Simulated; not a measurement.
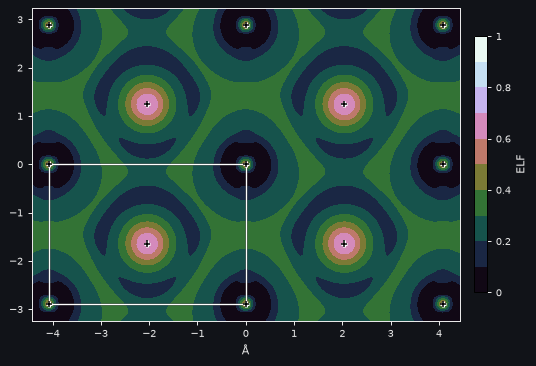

The ELF on a plane through atoms (crosses mark nuclei in the plane).

Computed with DFT PBEsol, scalar-relativistic, plane waves, PAW.

Candidates:
A. GaNi, a = 4.08 Å, b = 4.08 Å, c = 2.89 Å, α = 90.00°, β = 90.00°, γ = 90.00°. Space group Cm; changed on purpose from its base cell (atom 2 (Ni) moved by (-0.100, -0.200) A along [1 1 0] and z); not relaxed (largest force 1.2 eV/Å); computed without spin polarisation.
B. Sn₂Pt, a = 6.46 Å, b = 6.46 Å, c = 6.46 Å, α = 90.00°, β = 90.00°, γ = 90.00°. Space group Fm-3m.
C. ZnSe, a = 5.63 Å, b = 5.63 Å, c = 5.63 Å, α = 90.00°, β = 90.00°, γ = 90.00°. Space group F-43m.

> Which system is this?

Candidate A: GaNi on the (100) plane of the conventional cell, which holds Ga and Ni. Ga–Ni (2.39 Å): the ELF is about 0.30 at the midpoint.

Time and hardware: 3 timed runs behind this (inputs of 2 to 6 atoms) needed 12 to 77 s of wall time each, on one thread of Arm Neoverse V1. The hosts were shared, so the times are rough. The program was a development build.
